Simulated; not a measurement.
# GdScGe: single-point calculation (part 1 of 4)

GdScGe (slab, 12 atoms in the cell), computed with DFT, PBE, plane waves, PAW, spin-polarised.

The structure derives from a Materials Project entry. Some settings of this run were made unusual or wrong on purpose.

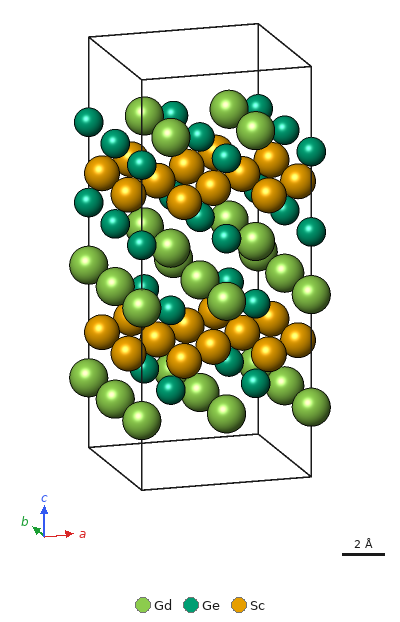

*The structure (spheres-only view of the 2 × 2 repeat of the cell, with the vacuum cut short, seen slightly off an axis).*

**The input**
```yaml
crystal:
  lattice:
    - [4.2596175177, 0.0, 0.0]
    - [0.0, 4.2596175177, 0.0]
    - [0.0, 0.0, 30.4475518399]
  atoms:
    - { symbol: Gd, position: [0.0, 0.0, 0.2791685862], spin: 7.92 }
    - { symbol: Ge, position: [0.5, 0.5, 0.3059242174] }
    - { symbol: Sc, position: [0.0, 0.5, 0.370814531], spin: 0.17 }
    - { symbol: Sc, position: [0.5, 0.0, 0.370814531], spin: 0.17 }
    - { symbol: Ge, position: [0.5, 0.5, 0.4357048445] }
    - { symbol: Gd, position: [0.0, 0.0, 0.4624604757], spin: 7.92 }
    - { symbol: Gd, position: [0.5, 0.5, 0.5369401296], spin: 7.92 }
    - { symbol: Ge, position: [0.0, 0.0, 0.5645046596] }
    - { symbol: Sc, position: [0.5, 0.0, 0.6294668063], spin: 0.17 }
    - { symbol: Sc, position: [0.0, 0.5, 0.6294668063], spin: 0.17 }
    - { symbol: Ge, position: [0.0, 0.0, 0.6952122329] }
    - { symbol: Gd, position: [0.5, 0.5, 0.7173920036], spin: 7.92 }
basis:
  ecutwfc: 420
kpoints:
  mp_grid: { grid: [7, 7, 1] }
hamiltonian:
  xc: pbe
scf:
  occupations: { method: gaussian, width: 0.1 }
  lower_state_search: "off"
  convergence: { dr2_threshold: 1.0e-14 }
  max_iter: 75
output:
  forces: true
  eigenvalues: true
magnetization:
  spin_polarized: true
efield:
  axis: 3
  dipole_correction: true
  ramp_width: 0.04
```

Launched with:
```bash
dft run input.yaml --threads 8 --pin off --max-ram 14336MiB --backend cpu --events-out ev --progress --plain --runs-dir out
```

**Output**
```
Engine: dft, aarch64-unknown-linux-gnu
Pseudopotentials: kind: paw
Pseudopotential: Gd, paw, valence charge 18, recommended cutoff 420 eV (normal), Gd.paw
Pseudopotential: Ge, paw, valence charge 14, recommended cutoff 420 eV (normal), Ge.paw
Pseudopotential: Sc, paw, valence charge 11, recommended cutoff 420 eV (normal), Sc.paw
Functional definition: PBE
  parameter kappa = 0.804
  parameter beta = 0.06672455060314922
  exchange = pbe_x(kappa = kappa, mu = beta*pi^2/3)
  correlation = pbe_c(beta = beta)
Crystal: 12 atoms, lattice volume = 552.451 Å³
Basis set: ecut = 420 eV, 10757 PW (Γ), exchange–correlation on 60×60×432 points (8 copies of the dense FFT grid, shifted against one another)
Bands: 123, of which v1, the nominal top of the filled ones, is band 86 counted from 1 (85 counted from 0)
Symmetry: 8 space group operations
k-points: 10 of 49
Non-local potential: Gd, projectors of the file, l = 0: 3, l = 1: 2, l = 2: 2, l = 3: 3
Non-local potential: Ge, projectors of the file, l = 0: 2, l = 1: 2, l = 2: 3, l = 3: 1
Non-local potential: Sc, projectors of the file, l = 0: 3, l = 1: 2, l = 2: 3, l = 3: 1
PAW form: soft (Blöchl's): semilocal exchange-correlation on the pseudo side does not see the compensation charge
PAW one-centre angular grid: Gd, 590 points (default); XC on 64 Gauss nodes
PAW one-centre angular grid: Ge, 590 points (default); XC on 64 Gauss nodes
PAW one-centre angular grid: Sc, 590 points (default); XC on 64 Gauss nodes
Initial density: superposition of atomic densities (neutral atoms: chi_scale 0, normalization atom)
Starting moments: Σ|m| = 32.36 μB on 8 of 12 sites
Initial wavefunctions: pseudopotential atomic-orbital guess
Functional: x = pbe(κ = 0.804, μ = 0.2195149727645171), c = pbe(β = 0.06672455060314922)
```

Run time: the run behind this (12 atoms in its input) took 3.2 min (wall time) on 8 threads of Arm Neoverse N1, with a peak memory of 3 GiB. The host was shared with other jobs. The program was a development build.
